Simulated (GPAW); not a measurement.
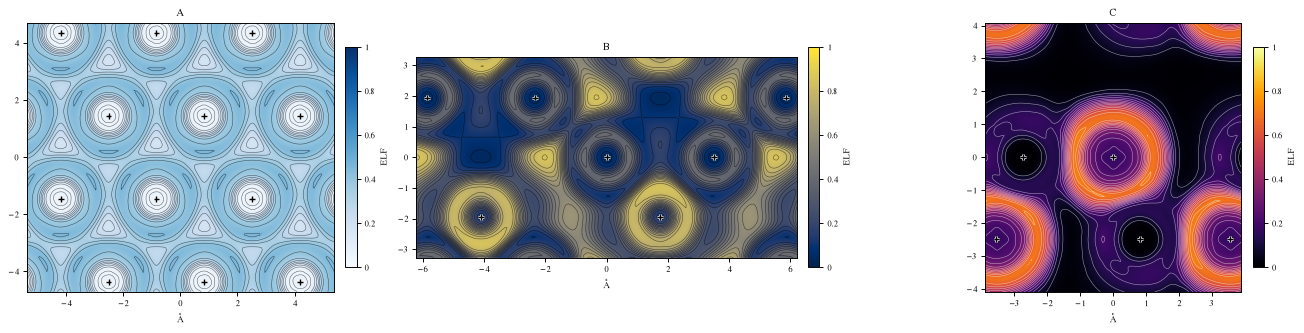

The electron localisation function of 3 systems, each on a plane through atoms (crosses mark nuclei in the plane).

All numbers below come from Kohn-Sham DFT of a periodic cell, PBEsol, PAW data sets made by gpaw-setup for the functional in GPAW 26.7.0.

System 1: CuI, the (110) plane of the conventional cell. Space group P6₃mc; computed pressure about −3 GPa in this cell.

System 2: Hf$_{2}$S, the (110) plane of the conventional cell. Space group P6₃/mmc; a structure from a database of computed crystals, not necessarily the ambient phase; computed pressure about −2 GPa in this cell.

System 3: Sb, the (001) plane of the conventional cell. Space group P6₃/mmc; a structure from a database of computed crystals, not necessarily the ambient phase.

```
Sb
1.0
     3.35453    0.00000    0.00000
    -1.67727    2.90511    0.00000
     0.00000    0.00000    5.47016
Sb
2
Direct
  0.66667 0.33333 0.75000
  0.33333 0.66667 0.25000
```

> Match each panel to its system.

Panel A is system 3, Sb: the plane holds Sb. Sb–Sb (3.35 Å): the ELF is about 0.35 at the midpoint. Panel B is system 2, Hf$_{2}$S: the plane holds Hf and S. Hf–S (2.62 Å): the ELF peaks at about 0.80 in the valence shell of S, 0.9 Å from its nucleus, and is about 0.30 at the midpoint (no shared electron pair shows on this line). Panel C is system 1, CuI: the plane holds I and Cu. Cu–I (2.62 Å): the ELF is about 0.55 at the midpoint.

Run times: 3 timed runs behind this (PBEsol single point; inputs of 2 to 6 atoms) took 27 to 84 s of wall time each, on one thread of Arm Neoverse V2 or Intel Xeon Platinum 8375C (Ice Lake). The hosts were shared with other jobs.
